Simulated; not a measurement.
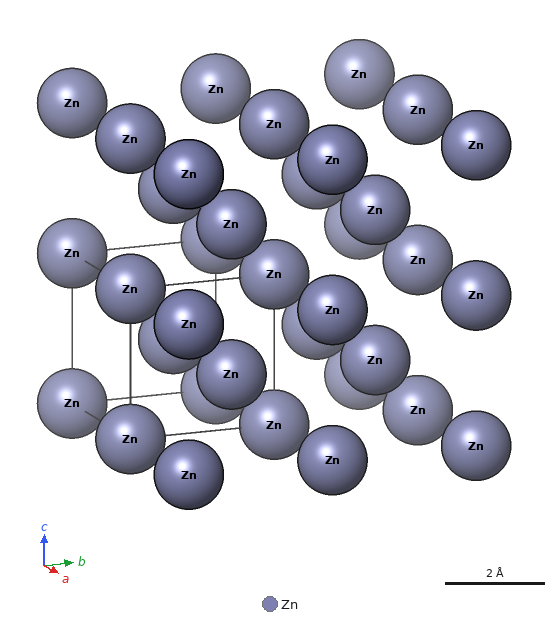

Reference structure: a symmetric starting cell of Zn. A spheres-only model of the conventional cell (2 times the calculation's cell), repeated 2 × 2 × 2 with one cell outlined, seen slightly off an axis. Lengths and directions refer to the drawn axes.

Level of theory: DFT PBEsol, scalar-relativistic, plane waves, PAW. (plane-wave cutoff 420 eV; k-point mesh 16 × 16 × 16; occupations gaussian; smearing width 0.1 eV; no spin polarisation)

The variant: The cell is strained by +4.4 % along [1 1 −1], +3.0 % roughly along [2 −3 0], +1.8 % along [2 1 3] (volume +9.4 %), the atoms keeping their fractional coordinates. No relaxation follows. The starting cell wasn't computed here and needn't be at equilibrium, so the pressure needn't be due to the change alone.

Input file:
```yaml
crystal:
  lattice:
    - [-1.630778606, 1.6050620895, 1.6138330064]
    - [1.599397866, -1.6266834194, 1.6040735962]
    - [1.6418560072, 1.6377608206, -1.6354543362]
  atoms:
    - { symbol: Zn, position: [0.0, 0.0, 0.0] }
basis:
  ecutwfc: 420
kpoints:
  mp_grid: { grid: [16, 16, 16] }
hamiltonian:
  xc: pbesol
scf:
  occupations: { method: gaussian, width: 0.1 }
output:
  forces: true
  stress: true
  eigenvalues: true
  populations: true
```

Run as
```bash
dft run input.yaml --threads 1 --pin off --max-ram 1331MiB --backend cpu --events-out ev --progress --plain --runs-dir out
```

Q: What does the calculation give for the changed structure?

A: The pressure is −8.7 GPa (not all of it need come from the change, since the unchanged cell can be under pressure at this level too). The principal stresses (compression positive) are −8.4 GPa along [2 1 3], −8.7 GPa roughly along [2 −3 0], −9.1 GPa along [1 1 −1]. All forces vanish by symmetry. Among the bonded contacts that change: Zn–Zn 2.718 → 2.777 to 2.838 Å. The space group (tolerance 0.01 Å) goes from Im-3m (No. 229) to P-1 (No. 2).

Drawn alike, the variant:

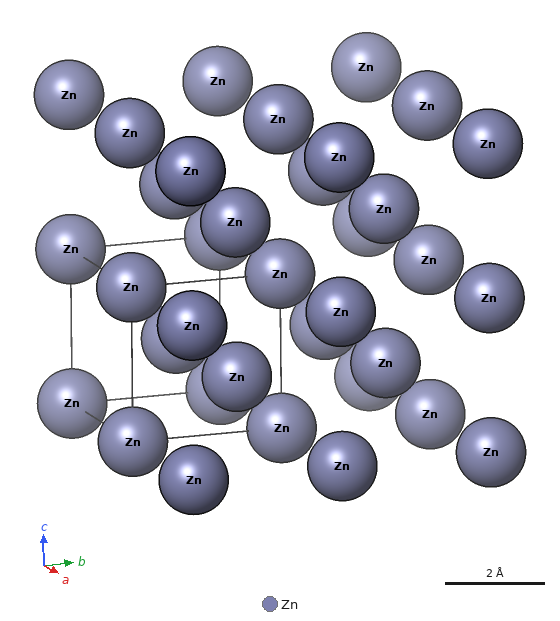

Time and hardware: the PBEsol single point behind this took 15 s (wall time) on one thread of Intel Xeon 6975P-C (Granite Rapids), with a peak memory of 0.69 GiB. The host was shared, and the program was a development build.
